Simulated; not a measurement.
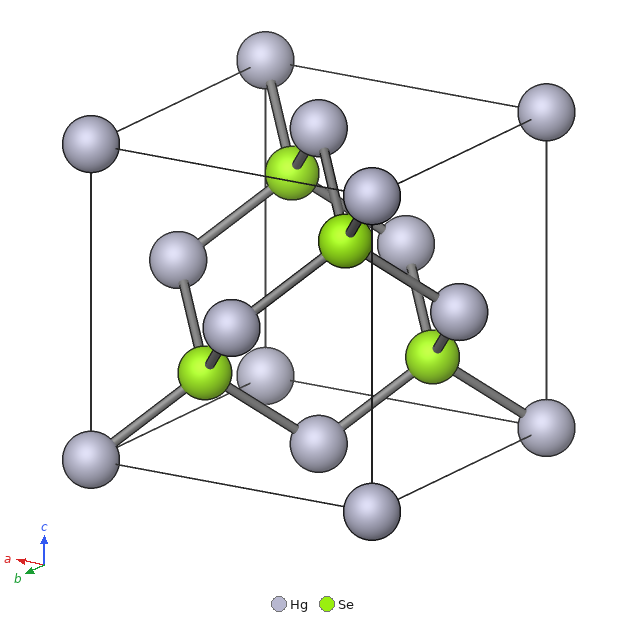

Drawn in the ball-and-stick manner and seen from a general direction. The conventional unit cell is outlined; an atom on or near a face, edge or corner is repeated at each equivalent position.

> What is the formula unit?

HgSe. The cell holds 4 Hg, 4 Se, counting shared atoms by their share.

> What lattice type does the structure have?

Face-centred cubic.

> Determine the space group.

F-43m (No. 216), with Hg on 4a and Se on 4c.

> Give the prototype.

Zinc blende (sphalerite type).

> What lies around Se?

Each Se has four Hg in a tetrahedral arrangement.

> What kind of network do the bonds form?

The bonds build a three-dimensional framework.

Provenance: a structure based on an entry of the Crystallography Open Database. The cell was then strained or its atoms displaced on purpose. A calculation with the program used it as input.

Run time: the PBE single point with spin-orbit coupling behind this (2 atoms in its input) took 8.4 s (wall time) on 4 threads of Arm Neoverse V2, with a peak memory of 0.7 GiB. The host was shared, so the time is rough. The program was a development build.
